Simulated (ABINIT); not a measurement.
# InSe (R3m) in ABINIT: reference runs

How does InSe come out in PBEsol? The cell is run as given.

All numbers are computed with ABINIT 10.8.3 (patched build); they aren't measurements. Logs are shortened: lines on timing, memory, paths and dates and some standing lists are left out, and cuts for length are marked. The log counts tension as positive stress, the text compression.

**The experiment to reproduce.**

From “The Interaction of Hydrogen with the van der Waals Crystal γ-InSe”, 2020, pmc:7321205, for a bulk crystal of InSe at 300 K: band gap 1.25 eV.

The runs below are set against these values where they give the same quantity.

## Step 1: The structure

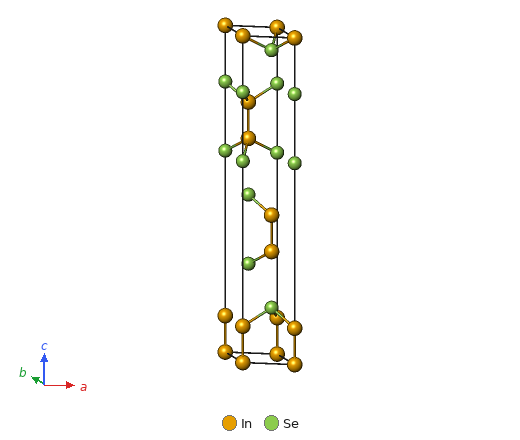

The structure, seen slightly off an axis (indium amber, selenium green).

## Step 2: Single point, PBEsol

Input file run.abi:

```
# Pseudopotentials
pp_dirpath "./"
pseudos "In.GGA_PBE-JTH.xml, Se.GGA_PBE-JTH.xml"

# Structure
acell 3*1.0 Angstrom
rprim
     2.0000000000     1.1547005384     8.4400000000
    -2.0000000000     1.1547005384     8.4400000000
     0.0000000000    -2.3094010768     8.4400000000
ntypat 2
znucl 49 34
natom 4
typat 1 1 2 2
xred
     0.8886000000     0.8886000000     0.8886000000
     0.0000000000     0.0000000000     0.0000000000
     0.1719000000     0.1719000000     0.1719000000
     0.3835000000     0.3835000000     0.3835000000

# Plane-wave basis
ecut 22.0
pawecutdg 44.0
pawxcdev 0

# k points
kptopt 1
ngkpt 8 8 8
nshiftk 1
shiftk 0.0 0.0 0.0

# Exchange and correlation
ixc -116133

# Bands and occupations
nband 23
occopt 3
tsmear 0.05 eV

# SCF cycle
nstep 100
tolvrs 1.0e-9

# Output
iomode 3
prtwf 0
prtden 0
prteig 0
prtebands 0
```

Potentials or basis: JTH PAW PBE v2.0.

Started as:

```bash
$ abinit run.abi > log 2>&1
```

run.abo:

```text
.Version 10.8.3 of ABINIT
 Symmetries : space group R3 m (#160); Bravais hR (rhombohedral)
================================================================================
 Values of the parameters that define the memory need of the present run
     intxc =       0    ionmov =       0      iscf =      17    lmnmax =      18
     lnmax =       6     mgfft =      72  mpssoang =       3    mqgrid =    3001
     natom =       4  nloc_mem =       2    nspden =       1   nspinor =       1
    nsppol =       1      nsym =       6    n1xccc =       1    ntypat =       2
    occopt =       3   xclevel =       2
       mpw =        3910          nfft =      373248          nkpt =          65
 PAW method is used; the additional fine FFT grid is defined by:
   mgfftf=       100    nfftf =   1000000
================================================================================
================================================================================

--------------------------------------------------------------------------------
------------- Echo of variables that govern the present computation ------------
--------------------------------------------------------------------------------
 -outvars: echo values of preprocessed input variables --------
            acell      1.8897261259E+00  1.8897261259E+00  1.8897261259E+00 Bohr
              amu      1.14820000E+02  7.89600000E+01
             ecut      2.20000000E+01 Hartree
                       outvar_i_n : Printing only first  50 k-points.
              ixc     -116133
                       outvar_i_n : Printing only first  50 k-points.
         kptrlatt        8    0    0      0    8    0      0    0    8
          kptrlen      6.04712360E+01
            natom           4
            nband          23
            ngfft          72      72      72
          ngfftdg         100     100     100
             nkpt          65
            nstep         100
             nsym           6
           ntypat           2
                       prtocc : prtvol=0, do not print more k-points.
           occopt           3
        pawecutdg      4.40000000E+01 Hartree
         pawxcdev           0
           prtden           0
        prtebands           0
           prteig           0
            prtwf           0
            rprim      2.0000000000E+00  1.1547005384E+00  8.4400000000E+00
                      -2.0000000000E+00  1.1547005384E+00  8.4400000000E+00
                       0.0000000000E+00 -2.3094010768E+00  8.4400000000E+00
          spgroup         160
           tolvrs      1.00000000E-09
           tsmear      1.83746611E-03 Hartree
            typat      1  1  2  2
           useylm           1
                       outvars : Printing only first  50 k-points.
           xangst      8.2916335778E-18  6.4182739701E-17  2.2499352000E+01
                       0.0000000000E+00  0.0000000000E+00  0.0000000000E+00
                       1.5668506658E-18 -9.1985284553E-18  4.3525080000E+00
                       1.9547978799E-17  5.8114263906E-17  9.7102200000E+00
            xcart      1.5668916598E-17  1.2128780004E-16  4.2517613290E+01
                       0.0000000000E+00  0.0000000000E+00  0.0000000000E+00
                       2.9609186386E-18 -1.7382699542E-17  8.2250480808E+00
                       3.6940326246E-17  1.0982004279E-16  1.8349656422E+01
             xred      8.8860000000E-01  8.8860000000E-01  8.8860000000E-01
                       0.0000000000E+00  0.0000000000E+00  0.0000000000E+00
                       1.7190000000E-01  1.7190000000E-01  1.7190000000E-01
                       3.8350000000E-01  3.8350000000E-01  3.8350000000E-01
            znucl       49.00000   34.00000

================================================================================

 chkinp: Checking input parameters for consistency.

================================================================================
== DATASET  1 ==================================================================

--- !DatasetInfo
iteration_state: {dtset: 1, }
dimensions: {natom: 4, nkpt: 65, mband: 23, nsppol: 1, nspinor: 1, nspden: 1, mpw: 3910, }
cutoff_energies: {ecut:  22.0, pawecutdg:  44.0, }
electrons: {nelect:   3.80000000E+01, charge:   0.00000000E+00, occopt:   3.00000000E+00, tsmear:   1.83746611E-03, }
meta: {optdriver: 0, ionmov: 0, optcell: 0, iscf: 17, paral_kgb: 0, }
...

 Real(R)+Recip(G) space primitive vectors, cartesian coordinates (Bohr,Bohr^-1):
 R(1)=  3.7794523  2.1820678 15.9492885  G(1)=  0.1322943  0.0763802  0.0208996
 R(2)= -3.7794523  2.1820678 15.9492885  G(2)= -0.1322943  0.0763802  0.0208996
 R(3)=  0.0000000 -4.3641355 15.9492885  G(3)=  0.0000000 -0.1527603  0.0208996
 Unit cell volume ucvol=  7.8920470E+02 bohr^3
 Angles (23,13,12)=  2.64251818E+01  2.64251818E+01  2.64251818E+01 degrees

 Coarse grid specifications (used for wave-functions):

[... 87 lines left out ...]
- [  9.97243394E-20,  -6.67081560E-19,  -1.90716370E-03, ]
- [  4.87562102E-19,  -8.42084107E-19,   1.62474580E-03, ]
force_length_stats: {min:   1.62474580E-03, max:   6.01232717E-03, mean:   3.81853649E-03, }
...

 Integrated electronic density in atomic spheres:
 ------------------------------------------------
 Atom  Sphere_radius  Integrated_density
    1        2.50645         11.18472104
    2        2.50645         11.18595033
    3        2.21132          3.93697539
    4        2.21132          3.93293968

================================================================================

 ----iterations are completed or convergence reached----

 Mean square residual over all n,k,spin=   22.021E-08; max=  13.406E-05
 reduced coordinates (array xred) for    4 atoms
       0.888600000000      0.888600000000      0.888600000000
       0.000000000000      0.000000000000      0.000000000000
       0.171900000000      0.171900000000      0.171900000000
       0.383500000000      0.383500000000      0.383500000000
 rms dE/dt=  6.9184E-02; max dE/dt=  9.2036E-02; dE/dt below (all hartree)
    1      -0.095243852215     -0.095243852215     -0.095243852215
    2       0.092036464550      0.092036464550      0.092036464550
    3       0.031066392565      0.031066392565      0.031066392565
    4      -0.025265051052     -0.025265051052     -0.025265051052

 cartesian coordinates (angstrom) at end:
    1      0.00000000000000     0.00000000000000    22.49935199999999
    2      0.00000000000000     0.00000000000000     0.00000000000000
    3      0.00000000000000    -0.00000000000000     4.35250800000000
    4      0.00000000000000     0.00000000000000     9.71022000000000

 cartesian forces (hartree/bohr) at end:
    1      0.00000000000000     0.00000000000000     0.00601232717440
    2     -0.00000000000000     0.00000000000000    -0.00572990927290
    3      0.00000000000000    -0.00000000000000    -0.00190716370186
    4      0.00000000000000    -0.00000000000000     0.00162474580036
 frms,max,avg= 2.5042798E-03 6.0123272E-03   0.000E+00  0.000E+00 -4.066E-05 h/b

 cartesian forces (eV/Angstrom) at end:
    1      0.00000000000000     0.00000000000000     0.30916629386162
    2     -0.00000000000000     0.00000000000000    -0.29464378146429
    3      0.00000000000000    -0.00000000000000    -0.09807030063215
    4      0.00000000000000    -0.00000000000000     0.08354778823482
 frms,max,avg= 1.2877525E-01 3.0916629E-01   0.000E+00  0.000E+00 -2.091E-03 e/A
 length scales=  1.889726125908  1.889726125908  1.889726125908 bohr
              =  1.000000000000  1.000000000000  1.000000000000 angstroms
 Fermi (or HOMO) energy (hartree) =   0.08248   Average Vxc (hartree)=  -0.33976
 Eigenvalues (hartree) for nkpt=  65  k points:
 kpt#   1, nband= 23, wtk=  0.00195, kpt=  0.0000  0.0000  0.0000 (reduced coord)
  -0.46489   -0.45854   -0.45854   -0.45584   -0.45584   -0.45497   -0.45497   -0.44910
  -0.44885   -0.44885   -0.42337   -0.40830   -0.15690   -0.05181    0.01901    0.02784
   0.02784    0.03125    0.03125    0.13560    0.14908    0.23617    0.23617
      occupation numbers for kpt#   1
   2.00000    2.00000    2.00000    2.00000    2.00000    2.00000    2.00000    2.00000
   2.00000    2.00000    2.00000    2.00000    2.00000    2.00000    2.00000    2.00000
   2.00000    2.00000    2.00000    0.00000    0.00000    0.00000    0.00000
 prteigrs : prtvol=0 or 1, do not print more k-points.

--- !EnergyTerms
iteration_state     : {dtset: 1, }
comment             : Components of total free energy in Hartree
kinetic             :  3.47463638975714E+01
hartree             :  5.43029021842868E+01
xc                  : -2.74864917383551E+01
Ewald energy        : -8.73891580694604E+01
psp_core            :  5.47384422458997E+00
local_psp           : -1.43726377051872E+02
PAW spherical_terms :  2.87636664259675E+01
internal            : -1.35315250127272E+02
'-kT*entropy'       : -3.12983904223386E-06
total_energy        : -1.35315253257111E+02
total_energy_eV     : -3.68211562135199E+03
...

--- !EnergyTermsDC
iteration_state     : {dtset: 1, }
comment             : '"Double-counting" decomposition of free energy'
band_energy         : -1.12751707411918E+01
Ewald energy        : -8.73891580694604E+01
psp_core            :  5.47384422458997E+00
xc_dc               : -6.51622901325570E+01
PAW spherical_terms :  2.30375248059209E+01
internal            : -1.35315249912698E+02
'-kT*entropy'       : -3.12983904223386E-06
total_energy_dc     : -1.35315253042537E+02
total_energy_dc_eV  : -3.68211561551314E+03
...

--- !EnergyTermsWithPAWCore
iteration_state     : {dtset: 1, }
comment             : 'Components of total free energy, including PAW core contributions'
Total energy        : -1.66151013914931E+04
Total energy DC     : -1.66151013912785E+04
Total energy (eV)   : -4.52119941480055E+05
Total energy DC (eV): -4.52119941474216E+05
...

 Cartesian components of stress tensor (hartree/bohr^3)
  sigma(1 1)= -1.63216681E-05  sigma(3 2)=  0.00000000E+00
  sigma(2 2)= -1.63216683E-05  sigma(3 1)=  0.00000000E+00
  sigma(3 3)=  1.67704167E-05  sigma(2 1)=  0.00000000E+00

-Cartesian components of stress tensor (GPa)         [Pressure=  1.5567E-01 GPa]
- sigma(1 1)= -4.80200054E-01  sigma(3 2)=  0.00000000E+00
- sigma(2 2)= -4.80200061E-01  sigma(3 1)=  0.00000000E+00
- sigma(3 3)=  4.93402694E-01  sigma(2 1)=  0.00000000E+00

== END DATASET(S) ==============================================================
================================================================================

 -outvars: echo values of variables after computation  --------
            acell      1.8897261259E+00  1.8897261259E+00  1.8897261259E+00 Bohr
           etotal     -1.3531525304E+02
            fcart      3.2420490216E-19  4.4479979334E-19  6.0123271744E-03
                      -9.1149134399E-19  1.0643658732E-18 -5.7299092729E-03
                       9.9724339432E-20 -6.6708155989E-19 -1.9071637019E-03
                       4.8756210240E-19 -8.4208410667E-19  1.6247458004E-03
            rprim      2.0000000000E+00  1.1547005384E+00  8.4400000000E+00
                      -2.0000000000E+00  1.1547005384E+00  8.4400000000E+00
                       0.0000000000E+00 -2.3094010768E+00  8.4400000000E+00
           strten     -1.6321668080E-05 -1.6321668329E-05  1.6770416716E-05
                       0.0000000000E+00  0.0000000000E+00  0.0000000000E+00
           xangst      8.2916335778E-18  6.4182739701E-17  2.2499352000E+01
                       0.0000000000E+00  0.0000000000E+00  0.0000000000E+00
                       1.5668506658E-18 -9.1985284553E-18  4.3525080000E+00
                       1.9547978799E-17  5.8114263906E-17  9.7102200000E+00
             xred      8.8860000000E-01  8.8860000000E-01  8.8860000000E-01
                       0.0000000000E+00  0.0000000000E+00  0.0000000000E+00
                       1.7190000000E-01  1.7190000000E-01  1.7190000000E-01
                       3.8350000000E-01  3.8350000000E-01  3.8350000000E-01
 Calculation completed.
```

Wall time 15 min (1 thread of Arm Neoverse V1, shared host); peak memory 0.6 GiB.

What came out:

| Quantity | Value |
| --- | --- |
| Free energy | -3682.1156 eV |
| Pressure | 0.2 GPa |
| Largest force | 0.309 eV/Å |
| Band gap on the k mesh | 0.33 eV, direct |
| Valence electrons inside the program's atomic spheres | In 11.18, 11.19; Se 3.94, 3.93 |

Forces on the atoms (eV/Å):
```
In   0.000  0.000  0.309
In   0.000  0.000 -0.295
Se   0.000  0.000 -0.098
Se   0.000  0.000  0.084
```

Caveat: the PAW data sets were made with another functional, which shifts forces and pressure a little; spin-orbit coupling is left out, which moves the levels of the heavy elements.

## Step 3: Comparison with measurements

Step 2. A measured gap of InSe is 1.25 eV (300 K; “The Interaction of Hydrogen with the van der Waals Crystal γ-InSe”, 2020, pmc:7321205); the calculated 0.33 eV misses it by -0.92 eV. Spin-orbit coupling on In, Se is left out. The value is that of PBEsol on a finite k mesh, which can miss the band edges, without temperature or zero-point motion. Semilocal functionals fall short of measured gaps as a rule.
